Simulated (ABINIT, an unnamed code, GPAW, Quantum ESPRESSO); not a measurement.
Misses of the computed equilibrium volume against measured values for 8 crystals, in order of the measured value (8.16 to 35.91 Å³/atom). Calculated with ABINIT, the unnamed code, GPAW, Quantum ESPRESSO for static lattices; spin-orbit coupling is off unless named.

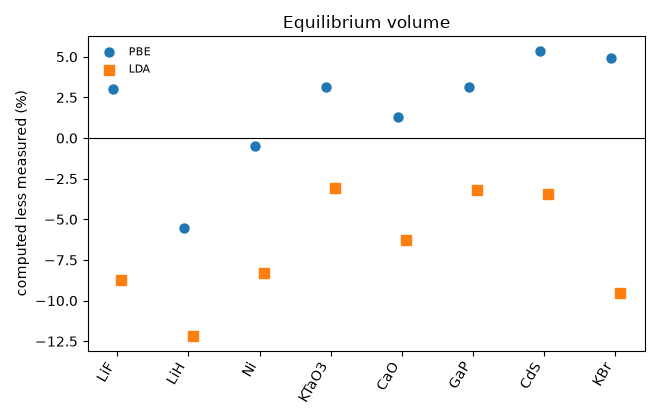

> Which level lies closest to the measurements, and where is the worst miss?

PBE lies closest. Mean absolute errors: PBE 3.4, LDA 6.8 %; mean signed errors: PBE +1.9, LDA -6.8. The worst miss is LDA on LiH (-12.2). Measured values are compiled from printed reference works.

Hardware: 1 to 2 threads of various AMD EPYC, Arm Neoverse and Intel Xeon processors. The unnamed code was a development build. The version of Quantum ESPRESSO was 7.5.
